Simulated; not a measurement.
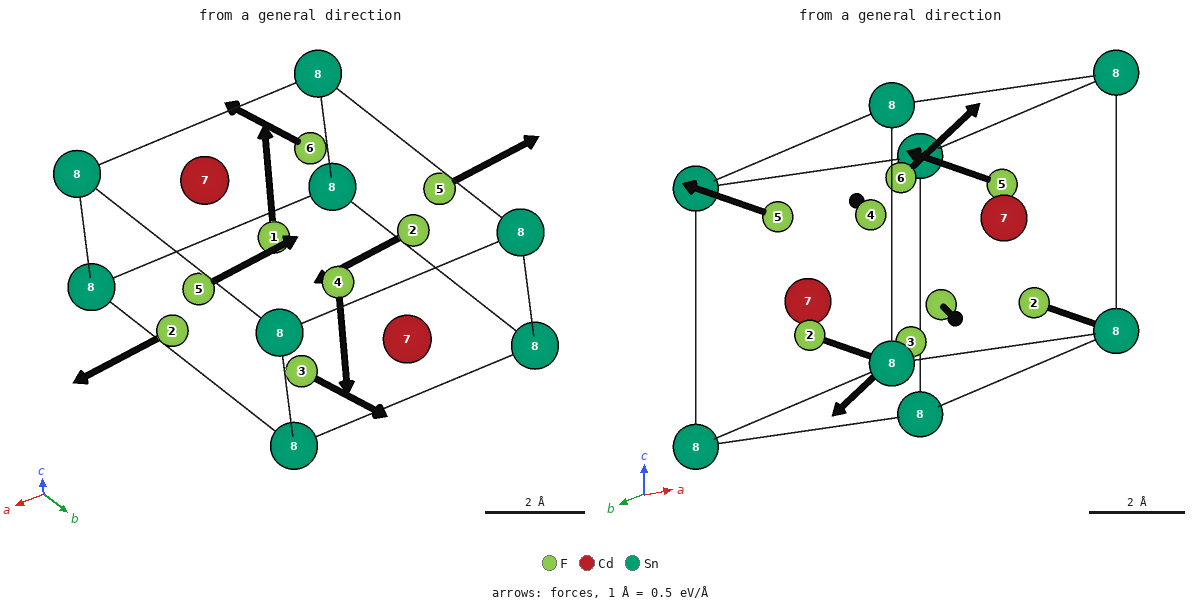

Drawn in the spheres-only manner and seen from two general directions. The parallelepiped is the simulation cell. The arrows are the computed forces on the atoms.

System: CdSnF₆. Setup: unnamed code, DFT, PAW plane waves, PBE, spin-orbit; a cutoff energy of 420 eV, the zone sampled with 4×5×4 points, Fermi-Dirac smearing of 0.1 eV, no moments seeded, so the run stays non-magnetic, spinor wavefunctions.

Q: Would an optimiser stop at this geometry?

A: No. The atoms still feel forces of up to about 1 eV/Å, far above a usual threshold of 0.01 to 0.03 eV/Å.

About the cell: it is a structure as deposited in the Crystallography Open Database, scaled to 98.5 % of the listed volume, and it is unrelaxed. A calculation with the program used it as input.

Timing: the run behind this (8 atoms in its input) took 42 s of wall time on 4 threads (processor not recorded). The program was a development build.
